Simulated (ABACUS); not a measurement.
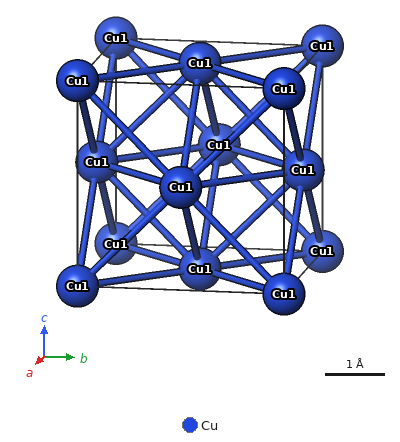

Fig. 1: The starting structure (ball-and-stick view of the cell 4 times as large as that of the calculation, set on its symmetry axes, seen slightly off an axis; atoms are numbered from 1 in the order of the input).

## Cu: geometry relaxation (part 1 of 3)

System: Cu (Fm-3m, 1 atom in the cell).
Method: Kohn-Sham DFT of a periodic cell, WC, SG15 ONCV 1.2 PBE, no spin polarisation (ABACUS 3.10.1).

The structure derives from an entry of the Crystallography Open Database.

### Input
```
INPUT_PARAMETERS
suffix              Cu
calculation         cell-relax
basis_type          pw
pseudo_dir          ./
symmetry            1
dft_functional      wc
ecutwfc             92
pseudo_rcut         10
nspin               1
nbands              14
ks_solver           dav
smearing_method     fd
smearing_sigma      0.00367493
scf_thr             1e-08
scf_nmax            100
mixing_type         broyden
mixing_beta         0.7
cal_force           1
cal_stress          1
relax_nmax          60
force_thr_ev        0.01
relax_method        cg
out_stru            1
stress_thr          0.2
kpar                4
```

### File STRU
```
ATOMIC_SPECIES
Cu 63.5460 Cu_ONCV_PBE-1.2.upf

LATTICE_CONSTANT
1.8897261246

LATTICE_VECTORS
0.0000000000 1.8075000000 1.8075000000
1.8075000000 0.0000000000 1.8075000000
1.8075000000 1.8075000000 0.0000000000

ATOMIC_POSITIONS
Direct

Cu
0.0
1
0.0000000000 0.0000000000 0.0000000000 1 1 1
```

### File KPT
```
K_POINTS
0
Gamma
10 10 10 0 0 0
```

Launch command:
```bash
OMP_NUM_THREADS=1 mpirun -np 4 abacus > log
```

### The program's output
```
ABACUS v3.10.1

               Atomic-orbital Based Ab-initio Computation at UStc

 ------------------------------------------------------------------------------------

 READING GENERAL INFORMATION
                           global_out_dir = OUT.Cu/
                           global_in_card = INPUT
                               pseudo_dir = ./
                              orbital_dir =
                                    DSIZE = 4
                                    GSIZE = 1

 READING UNITCELL INFORMATION
                                    ntype = 1
                  lattice constant (Bohr) = 1.88973
              lattice constant (Angstrom) = 1

 READING ATOM TYPE 1
                               atom label = Cu
                      L=0, number of zeta = 1
                      L=1, number of zeta = 1
                      L=2, number of zeta = 1
             number of atom for this type = 1

                        TOTAL ATOM NUMBER = 1
DIRECT COORDINATES
    atom                   x                   y                   z     mag                  vx                  vy                  vz
taud_Cu1            0.0000000000        0.0000000000        0.0000000000  0.0000        0.0000000000        0.0000000000        0.0000000000

                          Volume (Bohr^3) = 79.7006
                             Volume (A^3) = 11.8104

 Lattice vectors: (Cartesian coordinate: in unit of a_0)
                   +0             +1.8075             +1.8075
              +1.8075                  +0             +1.8075
              +1.8075             +1.8075                  +0
 Reciprocal vectors: (Cartesian coordinate: in unit of 2 pi/a_0)
            -0.276625           +0.276625           +0.276625
            +0.276625           -0.276625           +0.276625
            +0.276625           +0.276625           -0.276625
 The esolver type has been set to : ksdft_pw

                PAO radial cut off (Bohr) = 10

 Read in pseudopotential file is Cu_ONCV_PBE-1.2.upf
                     pseudopotential type = NC
          exchange-correlation functional = PBE
                 nonlocal core correction = 0
                        valence electrons = 19
                                     lmax = 2
                           number of zeta = 0
                     number of projectors = 6
                           L of projector = 0
                           L of projector = 0
                           L of projector = 1
                           L of projector = 1
                           L of projector = 2
                           L of projector = 2
 XC functional updated to : wc
          exchange-correlation functional = WC
     initial pseudo atomic orbital number = 0

 SETUP THE ELECTRONS NUMBER
            electron number of element Cu = 19
      total electron number of element Cu = 19
            AUTOSET number of electrons:  = 19
                           occupied bands = 10
                                   NBANDS = 14
                                   NLOCAL = 9

%%%%%%%%%%%%%%%%%%%%%%%%%%%%%%%%%%%%%%%%%%%%%%%%%%%%%%%%%%%%%%%%%%%%%%%%%%%%%%%%%%%%%%%%%%%%%%%%%%%%%%%%%%
 Warning: the number of valence electrons in pseudopotential > 11 for Cu: [Ar] 3d10 4s1
 Pseudopotentials with additional electrons can yield (more) accurate outcomes, but may be less efficient.
 If you're confident that your chosen pseudopotential is appropriate, you can safely ignore this warning.
%%%%%%%%%%%%%%%%%%%%%%%%%%%%%%%%%%%%%%%%%%%%%%%%%%%%%%%%%%%%%%%%%%%%%%%%%%%%%%%%%%%%%%%%%%%%%%%%%%%%%%%%%%

 SETUP THE PLANE WAVE BASIS
 energy cutoff for charge/potential (unit:Ry) = 368
            fft grid for charge/potential = [ 30, 30, 30 ]
                        fft grid division = [ 1, 1, 1 ]
        big fft grid for charge/potential = [ 30, 30, 30 ]
                                     nbxx = 27000
                                     nrxx = 27000

 SETUP PLANE WAVES FOR CHARGE/POTENTIAL
                    number of plane waves = 9505
                         number of sticks = 595

 PARALLEL PW FOR CHARGE/POTENTIAL
     PROC   COLUMNS(POT)             PW
        1            595           9505
 --------------- sum -------------------
        1            595           9505
                            number of |g| = 148
                                  max |g| = 33.2868
                                  min |g| = 0

----------- Double Check Mixing Parameters Begin ------------
mixing_type: broyden
mixing_beta: 0.7
mixing_gg0: 1
mixing_gg0_min: 0.1
mixing_ndim: 8
----------- Double Check Mixing Parameters End ------------

 LATTICE VECTORS: (CARTESIAN COORDINATE: IN UNIT OF A0)
                   +0             +1.8075             +1.8075
              +1.8075                  +0             +1.8075
              +1.8075             +1.8075                  +0
                       right hand lattice = 1
                                   NORM_A = 2.55619
                                   NORM_B = 2.55619
                                   NORM_C = 2.55619
                           ALPHA (DEGREE) = 60
                           BETA  (DEGREE) = 60
                           GAMMA (DEGREE) = 60

 The lattice vectors have been changed (STRU_SIMPLE.cif)

(for optimal symmetric configuration:)
                             BRAVAIS TYPE = 3
                     BRAVAIS LATTICE NAME = 03. Cubic F (face-centered)
                                    ibrav = 3
                                    IBRAV = 3
                                  BRAVAIS = FACE CENTERED CUBIC
                       LATTICE CONSTANT A = 3.615
Original cell was already a primitive cell.
                        ROTATION MATRICES = 48
              PURE POINT GROUP OPERATIONS = 48
                   SPACE GROUP OPERATIONS = 48
                              POINT GROUP = O_h
               POINT GROUP IN SPACE GROUP = O_h

 SETUP K-POINTS
                                    nspin = 1
                   Input type of k points = Monkhorst-Pack(Gamma)
                                   nkstot = 1000
                       right hand lattice = 1
(for reciprocal lattice: )
                             BRAVAIS TYPE = 2
                     BRAVAIS LATTICE NAME = 02. Cubic I (body-centered)
                                    ibrav = 2
                       right hand lattice = 1
(for k-lattice: )
                             BRAVAIS TYPE = 2
                     BRAVAIS LATTICE NAME = 02. Cubic I (body-centered)
                                    ibrav = 2
                       right hand lattice = 1
                        ROTATION MATRICES = 48
                               nkstot_ibz = 47
K-POINTS REDUCTION ACCORDING TO SYMMETRY
     IBZ    DIRECT_X    DIRECT_Y    DIRECT_Z  WEIGHT  ibz2bz
       1  0.00000000  0.00000000  0.00000000  0.0010       0
       2  0.10000000  0.10000000  0.10000000  0.0080       1
       3  0.20000000  0.20000000  0.20000000  0.0080       2
       4  0.30000000  0.30000000  0.30000000  0.0080       3
       5  0.40000000  0.40000000  0.40000000  0.0080       4
       6  0.50000000  0.50000000  0.50000000  0.0040       5
       7  0.10000000  0.10000000  0.00000000  0.0060      11
       8  0.20000000  0.20000000  0.10000000  0.0240      12
       9  0.30000000  0.30000000  0.20000000  0.0240      13
      10  0.40000000  0.40000000  0.30000000  0.0240      14
      11  0.50000000  0.50000000  0.40000000  0.0240      15
      12  0.50000000  0.40000000  0.40000000  0.0240      16
      13  0.40000000  0.30000000  0.30000000  0.0240      17
      14  0.30000000  0.20000000  0.20000000  0.0240      18
      15  0.10000000  0.10000000  0.20000000  0.0120      19
      16  0.20000000  0.20000000  0.00000000  0.0060      22
      17  0.30000000  0.30000000  0.10000000  0.0240      23
      18  0.40000000  0.40000000  0.20000000  0.0240      24
      19  0.50000000  0.50000000  0.30000000  0.0240      25
      20 -0.40000000  0.40000000  0.40000000  0.0240      26
      21  0.50000000  0.30000000  0.30000000  0.0240      27
      22  0.40000000  0.20000000  0.20000000  0.0120      28
      23  0.30000000  0.30000000  0.00000000  0.0060      33
      24  0.40000000  0.40000000  0.10000000  0.0240      34
      25  0.50000000  0.50000000  0.20000000  0.0240      35
      26 -0.30000000  0.40000000  0.40000000  0.0240      36
      27 -0.40000000  0.30000000  0.30000000  0.0120      37
      28  0.40000000  0.40000000  0.00000000  0.0060      44
      29  0.50000000  0.50000000  0.10000000  0.0240      45
      30 -0.20000000  0.40000000  0.40000000  0.0120      46
[... 17 further k points ...]

                               nkstot now = 47
[... K-POINTS DIRECT COORDINATES: 47 rows ...]

           k-point number in this process = 12
       minimum distributed K point number = 11
[... stars of the k points ...]

[... K-POINTS CARTESIAN COORDINATES: 12 rows ...]

[... K-POINTS DIRECT COORDINATES: 12 rows ...]

 SETUP PLANE WAVES FOR WAVE FUNCTIONS
     energy cutoff for wavefunc (unit:Ry) = 92
              fft grid for wave functions = [ 30, 30, 30 ]
                    number of plane waves = 1459
                         number of sticks = 163

 PARALLEL PW FOR WAVE FUNCTIONS
     PROC   COLUMNS(POT)             PW
        1            163           1459
 --------------- sum -------------------
        1            163           1459

 SETUP NONLOCAL PSEUDOPOTENTIALS IN PLANE WAVE BASIS
 Cu non-local projectors:
 projector 1 L=0
 projector 2 L=0
 projector 3 L=1
 projector 4 L=1
 projector 5 L=2
 projector 6 L=2
      TOTAL NUMBER OF NONLOCAL PROJECTORS = 18

 Init Non-Local PseudoPotential table :
 Init Non-Local-Pseudopotential done.

                                     npwx = 1243

 -------------------------------------------
 STEP OF RELAXATION : 1
 -------------------------------------------
                                 init_chg = atomic

 PW ALGORITHM --------------- ION=   1  ELEC=   1--------------------------------
 Notice: Threshold on eigenvalues was too large.
 hsover_error=0.19 > DRHO=0.00246325
 Origin diag ethr = 0.01
 New diag ethr = 1.29645e-05

 Density error is 0.00185695093198
                          Error Threshold = 1.29644767831e-05
----------------------------------------------------------
     Energy           Rydberg                 eV
----------------------------------------------------------
 E_KohnSham     -365.0086054121      -4966.1968526378
 E_Harris       -364.7282590585      -4962.3825448160
 E_Fermi        1.2662118610         17.2276961842
----------------------------------------------------------

 PW ALGORITHM --------------- ION=   1  ELEC=   2--------------------------------

 Density error is 0.000282383441721
                          Error Threshold = 9.7734259578e-06
----------------------------------------------------------
     Energy           Rydberg                 eV
----------------------------------------------------------
 E_KohnSham     -365.0086885902      -4966.1979843339
 E_Harris       -365.2858732042      -4969.9692744820
 E_Fermi        1.2734739166         17.3265015201
----------------------------------------------------------

 PW ALGORITHM --------------- ION=   1  ELEC=   3--------------------------------

 Density error is 0.000282464265966
                          Error Threshold = 1.48622864064e-06
----------------------------------------------------------
     Energy           Rydberg                 eV
----------------------------------------------------------
 E_KohnSham     -365.0087593340      -4966.1989468526
 E_Harris       -364.7082344471      -4962.1100960004
 E_Fermi        1.2685373988         17.2593367500
----------------------------------------------------------

 PW ALGORITHM --------------- ION=   1  ELEC=   4--------------------------------

 Density error is 5.85910785555e-07
                          Error Threshold = 1.48622864064e-06
----------------------------------------------------------
     Energy           Rydberg                 eV
----------------------------------------------------------
 E_KohnSham     -365.0088089973      -4966.1996225575
 E_Harris       -365.0073948135      -4966.1803815996
 E_Fermi        1.2713422398         17.2974985698
----------------------------------------------------------

 PW ALGORITHM --------------- ION=   1  ELEC=   5--------------------------------

 Density error is 4.91488861209e-07
                          Error Threshold = 3.08374097661e-09
----------------------------------------------------------
     Energy           Rydberg                 eV
----------------------------------------------------------
 E_KohnSham     -365.0088101765      -4966.1996386012
 E_Harris       -365.0157578617      -4966.2941667076
 E_Fermi        1.2713211301         17.2972113574
----------------------------------------------------------

 PW ALGORITHM --------------- ION=   1  ELEC=   6--------------------------------

 Density error is 1.24969134667e-07
                          Error Threshold = 2.58678348005e-09
----------------------------------------------------------
     Energy           Rydberg                 eV
```
